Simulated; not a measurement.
**TaC: density, localisation and related maps**

The calculation's input:

```
crystal:
  lattice:
    - [2.2377006506, 2.2377006506, 0.0]
    - [-2.2377006506, 2.2377006506, 0.0]
    - [0.0632917322, 0.0632917322, 4.4754013012]
  atoms:
    - { symbol: Ta, position: [0.0, 0.0, 0.0] }
    - { symbol: Ta, position: [0.5, 0.5, 0.5] }
    - { symbol: C, position: [0.5, 0.5, 0.0] }
    - { symbol: C, position: [0.0, 0.0, 0.5] }
basis:
  ecutwfc: 420
kpoints:
  mp_grid: { grid: [16, 16, 12] }
hamiltonian:
  xc: pbe
scf:
  occupations: { method: gaussian, width: 0.1 }
output:
  forces: true
  stress: true
  eigenvalues: true
  write_density: true
  write_potential: true
  elf: true
  volumetric_format: npy
```

Run with:

```sh
dft run input.yaml --threads 1 --pin off --max-ram 2560MiB --backend cpu --events-out ev --progress --plain --runs-dir out
```

Below, planes, directions and counts refer to the conventional cell (a = 5.43 Å, b = 3.16 Å, c = 3.16 Å, α = 90.00°, β = 124.49°, γ = 90.00°).

Space group C2/m; a cell that goes back to a database of computed crystals (as listed there, or changed since), not necessarily the ambient phase.

Theory: DFT PBE, scalar-relativistic, plane waves, PAW.

The density is the valence pseudo-density of a PAW calculation; it isn't the true density close to the nuclei.

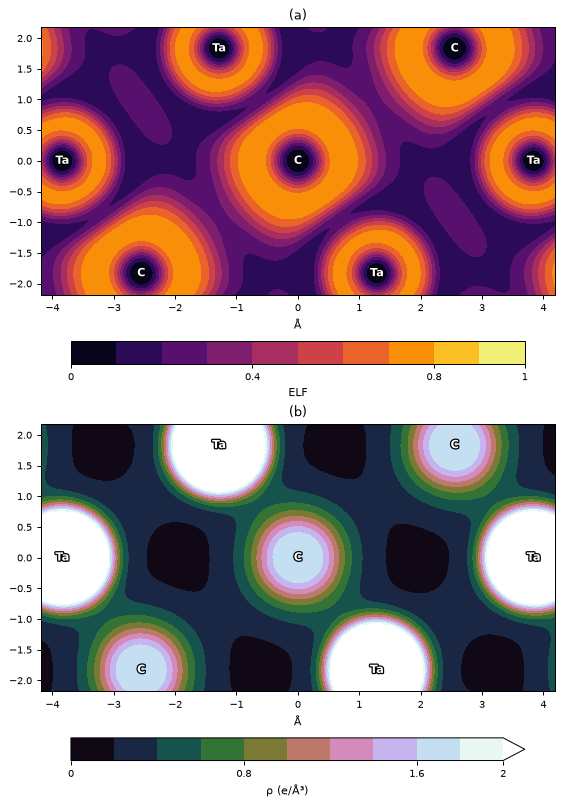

Figure 1. (a) electron localisation function; (b) valence charge density (pseudo) on the (111) plane of the conventional cell.

Question: What do the fields say about this system?

Answer:
- Atoms in the plane: Ta and C.
- Ta–C (2.24 Å): the density is about 0.56 e/Å³ at the midpoint; the ELF peaks at about 0.75 in the valence shell of C, 0.7 Å from its nucleus, and is about 0.25 at the midpoint.
- Between the atoms the lowest density in this plane is 0.15 e/Å³.
- The features right at Ta lie inside the PAW spheres, where the map follows smoothed inner orbitals and isn't to be read closely.

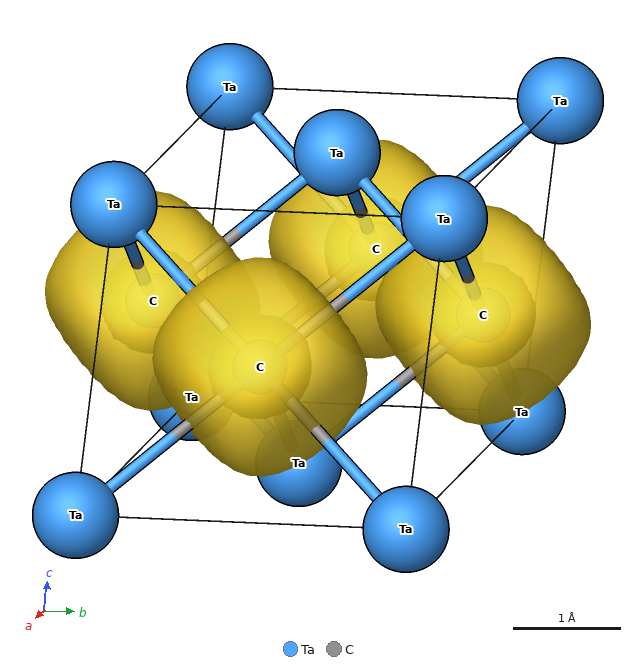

Figure 2. Isosurface of the ELF at 0.65 (yellow), seen slightly off an axis. Only the valence region is drawn (cores and ρ < 0.01 e/Å³ removed). Sticks mark near contacts.

Question: What do the ELF domains correspond to?

Answer: At this value the surface marks out two regions wrapped around C (the valence shell of each), counted in one cell of 4 atoms. Any copies at cell faces, edges or corners count once.

Question: Metal or insulator at this level of theory?

Answer: It is gapless in this calculation (a metal or semimetal).

Time and hardware: the PBE single point behind this (4 atoms in its input) took 34 s of wall time on one thread of Intel Xeon Platinum 8488C (Sapphire Rapids), with a peak memory of 0.89 GiB. The host was shared, so the time is rough. The program was a development build.
